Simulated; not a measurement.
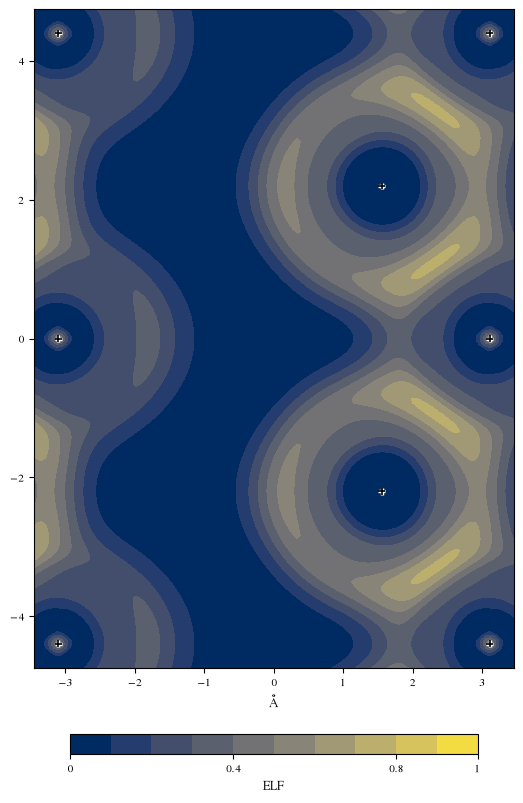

The electron localisation function on a plane through atoms (crosses mark nuclei in the plane).

The calculation used DFT PBE, scalar-relativistic, plane waves, PAW.

Candidates:
A. TaN, a = 4.42 Å, b = 4.42 Å, c = 4.42 Å, α = 90.00°, β = 90.00°, γ = 90.00°. Space group Fm-3m.
B. ZrS, a = 5.23 Å, b = 5.23 Å, c = 5.23 Å, α = 90.00°, β = 90.00°, γ = 90.00°. Space group Fm-3m.
C. GaSb, a = 6.21 Å, b = 6.21 Å, c = 6.21 Å, α = 90.00°, β = 90.00°, γ = 90.00°. Space group F-43m.

**Which system is this?**

Candidate C: GaSb on the (101) plane of the conventional cell, which holds Ga and Sb. Ga–Sb (2.69 Å): the ELF peaks at about 0.70 between the atoms.

Cost: 3 timed runs behind this (PBE cell relaxation) needed 9.5 to 41 s of wall time each, on 1 to 2 threads of various AMD EPYC, Arm Neoverse and Intel Xeon processors. Shared hosts; development build.
